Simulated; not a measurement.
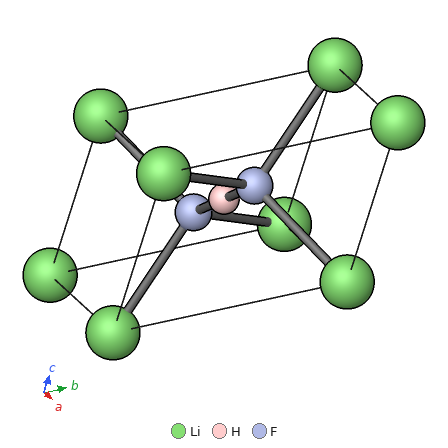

System: LiHF₂, space group R-3m (No. 166). The picture shows the cell.

Starting cell:
```yaml
crystal:
  lattice:
    - [1.44279, 0.83299, 4.32961]
    - [-1.44279, 0.83299, 4.32961]
    - [0.00000, -1.66599, 4.32961]
  atoms:
    - { symbol: Li, position: [0.00000, 0.00000, 0.00000] }
    - { symbol: H, position: [0.50000, 0.50000, 0.50000] }
    - { symbol: F, position: [0.41251, 0.41251, 0.41251] }
    - { symbol: F, position: [0.58749, 0.58749, 0.58749] }
```

Calculation: all atoms of one element of a crystal moved along a line, all else fixed, by plane-wave density functional theory with PAW datasets, free energies less that of the undisturbed cell; scalar-relativistic. Level: LDA, no spin polarisation.

- wave cutoff: 420 eV
- k mesh: 9×9×9
- occupations: Gaussian
- smearing width: 0.05 eV
- k shift: (0, 0, 0) (mesh steps)
- start: relaxed
- moved element: Li
- direction: (0, 0, 1) (Cartesian unit vector)

The points at displacement −0.15, −0.05, 0.1 and 0.2 follow from computed ones by symmetry.

Predict the energy change and force along the direction (sum over moved atoms) against displacement. The displacement takes the values −0.200, −0.150, −0.100, −0.050, 0.000, 0.025, 0.050, 0.075, 0.100, 0.125, 0.150, 0.175, 0.200 Å.

The energy rises on both sides of the starting structure, which is therefore a minimum along this path. The energy change is 0.0902 eV/cell at displacement −0.200 Å and 0.0902 eV/cell at 0.200 Å; the lowest computed point is at displacement 0.000 Å (0.0000 eV/cell). The force along the direction (sum over moved atoms) falls from 0.89 eV/Å at displacement −0.200 Å to −0.89 eV/Å at 0.200 Å, and changes sign near 0.000 Å. The harmonic force constant k (E = k x²/2 near the start) is 4.57 eV/Å².

| displacement (Å) | energy change (eV/cell) | force along the direction (sum over moved atoms) (eV/Å) |
| --- | --- | --- |
| −0.200 | 0.0902 | 0.89 |
| −0.150 | 0.0510 | 0.68 |
| −0.100 | 0.0228 | 0.45 |
| −0.050 | 0.0057 | 0.23 |
| 0.000 | 0.0000 | 0.00 |
| 0.025 | 0.0014 | −0.11 |
| 0.050 | 0.0057 | −0.23 |
| 0.075 | 0.0128 | −0.34 |
| 0.100 | 0.0228 | −0.45 |
| 0.125 | 0.0355 | −0.57 |
| 0.150 | 0.0510 | −0.68 |
| 0.175 | 0.0693 | −0.78 |
| 0.200 | 0.0902 | −0.89 |

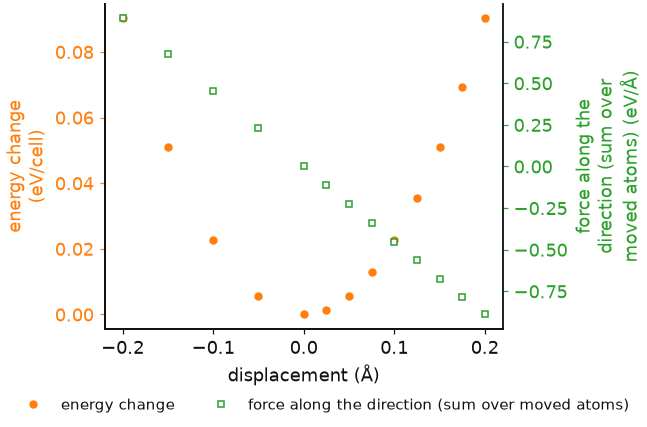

Note: odd k mesh can miss points on the zone edge.

Run times: 9 of the runs behind this (LDA single point; inputs of 4 atoms) took 2.1 to 4 s of wall time each (median 3.6 s), on one thread (processor not recorded). The program was a development build.
